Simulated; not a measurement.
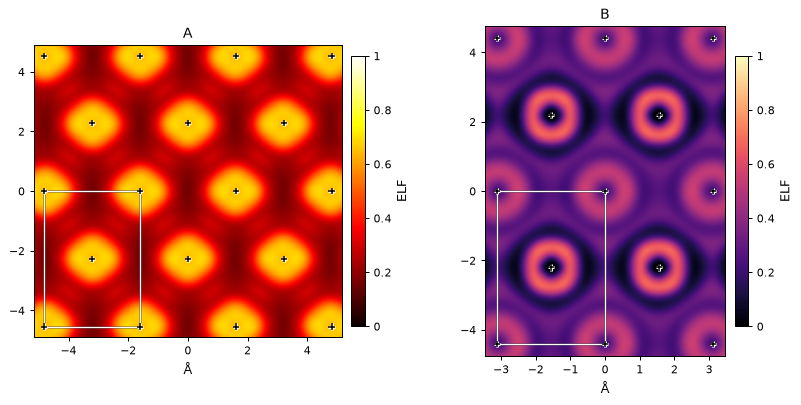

The ELF of 2 systems, each on a plane through atoms (crosses mark nuclei in the plane).

Method: Kohn-Sham DFT of a periodic cell, PBE0, built-in PAW.

System 1: TiPd, the (11̄0) plane of the conventional cell. Space group Pm-3m; computed pressure about 6 GPa in this cell.

```
Pd Ti
1.0
     3.11508    0.00000    0.00000
     0.00000    3.11508    0.00000
     0.00000    0.00000    3.11508
Pd Ti
1 1
Direct
  0.00000 0.00000 0.00000
  0.50000 0.50000 0.50000
```

System 2: Pt, the (101̄) plane of the conventional cell. Space group Im-3m; a structure from a database of computed crystals, not necessarily the ambient phase; computed pressure about −16 GPa in this cell.

```cif
data_structure
_symmetry_space_group_name_H-M 'P 1'
_symmetry_Int_Tables_number 1
_cell_length_a 3.2101
_cell_length_b 3.2101
_cell_length_c 3.2101
_cell_angle_alpha 90.000
_cell_angle_beta 90.000
_cell_angle_gamma 90.000
_cell_volume 33.08
loop_
_atom_site_label
_atom_site_type_symbol
_atom_site_fract_x
_atom_site_fract_y
_atom_site_fract_z
_atom_site_occupancy
Pt1 Pt 0.00000 0.00000 0.00000 1
Pt2 Pt 0.50000 0.50000 0.50000 1
```

**Which map belongs to which system?**

Panel A is system 2, Pt: the plane holds Pt. Pt–Pt (2.78 Å): the ELF is about 0.30 at the midpoint (no localised pair shows between them). Panel B is system 1, TiPd: the plane holds Pd and Ti. Ti–Pd (2.70 Å): the ELF is about 0.30 at the midpoint (no localised pair shows between them).

Of two timed runs behind this (PBE0 single point), the shorter took 13 s of wall time and the longer 17 s, on 2 threads of AMD EPYC (Zen 3) or Intel Xeon at 2.5 GHz (Skylake/Cascade Lake). Launch command: `dft run input.yaml --threads 2 --pin off --max-ram 5632MiB --backend cpu --events-out ev --progress --plain --runs-dir out`. The hosts were shared, and the program was a development build.
